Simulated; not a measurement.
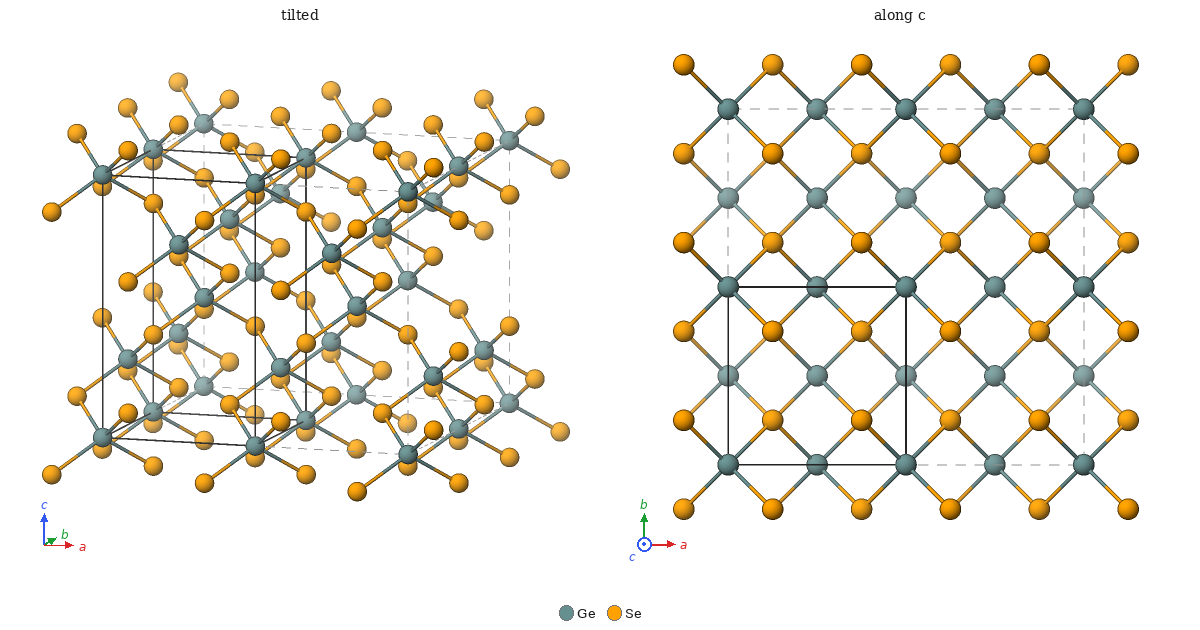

Drawn in the ball-and-stick manner and seen slightly off an axis and along the c axis. One conventional unit cell is drawn solid; the view covers 2×2×1 cells. Some atoms of the next cells are drawn as well. Cell: a = 5.798 Å, b = 5.798 Å, c = 9.598 Å, α = 90.00°, β = 90.00°, γ = 90.00°.

Notes on the structure:

The solid is GeSe2. It takes space group I-42d (No. 122) on a body-centred tetragonal lattice. With Z = 4, the cell contains 4 Ge, 8 Se. Around each Ge lie four Se in a distorted tetrahedral arrangement at about 2.4 Å. The Se atoms are each bonded to two Ge in a bent arrangement at about 2.4 Å. The bonds build a three-dimensional framework.

Its origin is a structure listed in the Materials Project. The picture shows the end point of a geometry optimisation with DFT, PBEsol, plane waves, PAW.

The PBEsol relaxation behind this (6 atoms in its input) took 44 s of wall time on 2 threads of AMD EPYC 7R13 (Zen 3), with a peak memory of 0.71 GiB. The host was shared, so the time is rough. The program was a development build.
